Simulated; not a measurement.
The coordinates of a crystal:

```cif
data_structure
_symmetry_space_group_name_H-M 'P 1'
_symmetry_Int_Tables_number 1
_cell_length_a 9.3746
_cell_length_b 3.4159
_cell_length_c 7.8410
_cell_angle_alpha 90.000
_cell_angle_beta 119.469
_cell_angle_gamma 90.000
_cell_volume 218.61
loop_
_atom_site_label
_atom_site_type_symbol
_atom_site_fract_x
_atom_site_fract_y
_atom_site_fract_z
_atom_site_occupancy
Nb1 Nb 0.84270 0.50000 0.30348 1
Nb2 Nb 0.15730 0.50000 0.69652 1
As1 As 0.64063 0.00000 0.02862 1
As2 As 0.35937 0.00000 0.97138 1
As3 As 0.09482 0.00000 0.39492 1
As4 As 0.90518 0.00000 0.60508 1
Nb3 Nb 0.34270 0.00000 0.30348 1
Nb4 Nb 0.65730 0.00000 0.69652 1
As5 As 0.14063 0.50000 0.02862 1
As6 As 0.85937 0.50000 0.97138 1
As7 As 0.59482 0.50000 0.39492 1
As8 As 0.40518 0.50000 0.60508 1
```

### Characterise the structure given above.

Chemical formula NbAs₂. The lattice is base-centred monoclinic and the space group C2/m (No. 12). Content of the cell: 4 Nb, 8 As (Z = 4). The coordination shell of Nb holds eight As at 2.67 to 2.75 Å. As takes two kinds of site: 4i with three Nb and one As (2.67 to 2.68 Å to Nb, 2.45 Å to As); 4i with five Nb at 2.71 to 2.75 Å. Some metal-metal contacts may not be counted. The bonds build a three-dimensional framework.

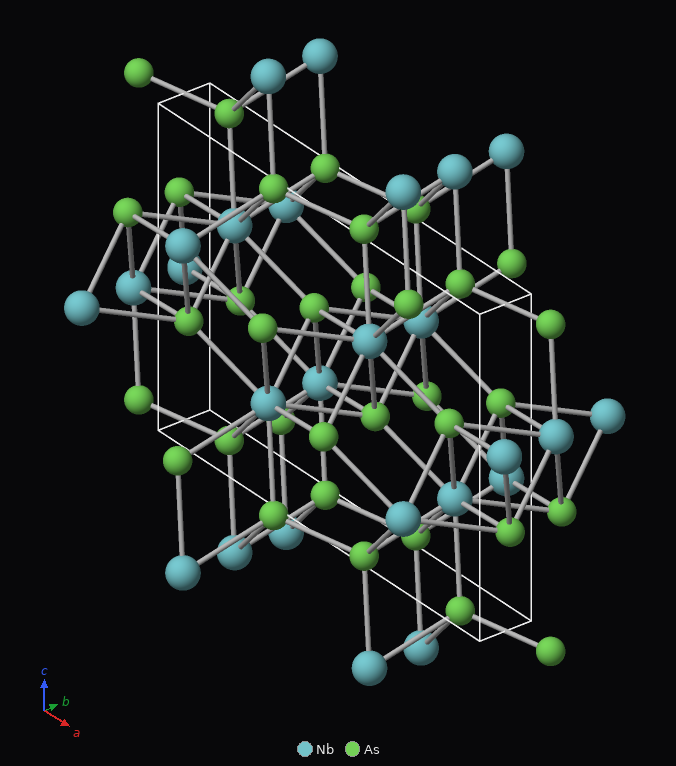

Drawn in the ball-and-stick manner and seen slightly off an axis. Lines trace the edges of the conventional unit cell. Bonded neighbours in the next cells are drawn too. Colours: niobium teal, arsenic green.

Origin of the cell: a structure as deposited in the Crystallography Open Database. Earlier steps of the study may have refined or changed the cell and positions. It was set up as input for a calculation with the program.
